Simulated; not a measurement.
Ti

Input

```
crystal:
  lattice:
    - [2.9384580612, 0.0, 0.0]
    - [-1.4692290306, 2.544779329, 0.0]
    - [0.0, 0.0, 9.301268029]
  atoms:
    - { symbol: Ti, position: [0.3284746518, 0.6671268736, 0.1249811206] }
    - { symbol: Ti, position: [0.347909378, 0.665286046, 0.6250566382] }
    - { symbol: Ti, position: [0.6618079851, 0.3337935402, 0.3749811206] }
    - { symbol: Ti, position: [0.6618079851, 0.3337935402, 0.8749811206] }
basis:
  ecutwfc: 420
kpoints:
  mp_grid: { grid: [12, 12, 4] }
hamiltonian:
  xc: pbe
scf:
  occupations: { method: gaussian, width: 0.15 }
output:
  forces: true
  stress: true
  eigenvalues: true
  write_density: true
  write_potential: true
  elf: true
  volumetric_format: npy
```

Command:

```sh
dft run input.yaml --threads 2 --pin off --max-ram 5120MiB --backend cpu --events-out ev --progress --plain --runs-dir out
```

Below, planes, directions and counts refer to the conventional cell (a = 2.94 Å, b = 9.30 Å, c = 2.94 Å, α = 90.00°, β = 120.00°, γ = 90.00°).

Space group Pm (the run itself found P1); changed on purpose from its base cell (atom 2 moved 0.06 A); computed without spin polarisation.

Level of theory: DFT PBE, scalar-relativistic, plane waves, PAW.

In a PAW calculation such maps are meaningful between the atoms, not at the nuclei.

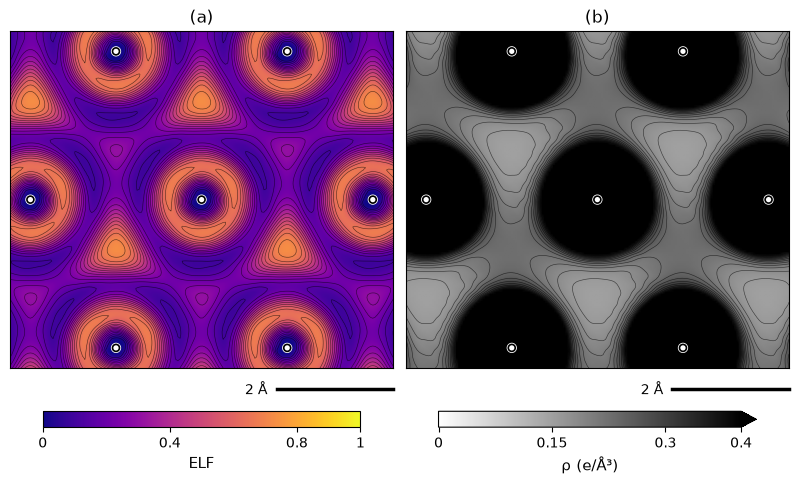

Figure 1. (a) electron localisation function; (b) valence pseudo-density on the (010) plane of the conventional cell. Circles mark the nuclei in the plane (Ti).

> Describe what can be read from this map.

Atoms in the plane: Ti.
Between the atoms the lowest density in this plane is 0.15 e/Å³.
The ELF has a maximum of about 0.75 in the space between the atoms, on no atom or two-centre bond.
The features right at Ti lie inside the PAW spheres, where the map follows smoothed inner orbitals and isn't to be read closely.

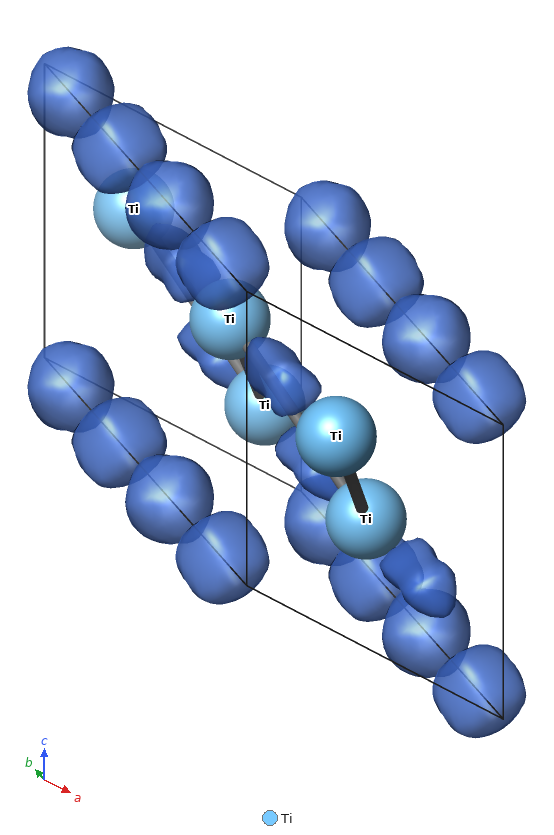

Figure 2. Isosurface of the electron localisation function at 0.65 (blue), seen slightly off an axis. Only the valence region is drawn (cores and ρ < 0.01 e/Å³ removed). Sticks mark near contacts.

> Where are the electrons localised?

The surface consists of eight pockets between the atoms, centred on no nucleus (multi-centre or interstitial), counted in one cell of 4 atoms. Regions shared between cells count once. There are no localised bonds or lone pairs at this value. Along the contacts the grid gives the following. Ti–Ti (2.85 Å): the ELF is about 0.20 at the midpoint (no shared electron pair shows on this line). Ti–Ti (2.91 Å): the ELF is about 0.20 at the midpoint; no shared electron pair shows on this line.

> Does the calculation make it a metal, or give it a gap?

It is metallic or semimetallic at this level of theory: no gap opens.

Timing: the PBE single point behind this (4 atoms in its input) took 34 s (wall time) on 2 threads of Arm Neoverse V1, with a peak memory of 0.66 GiB. The host was shared, so the time is rough. The program was a development build.
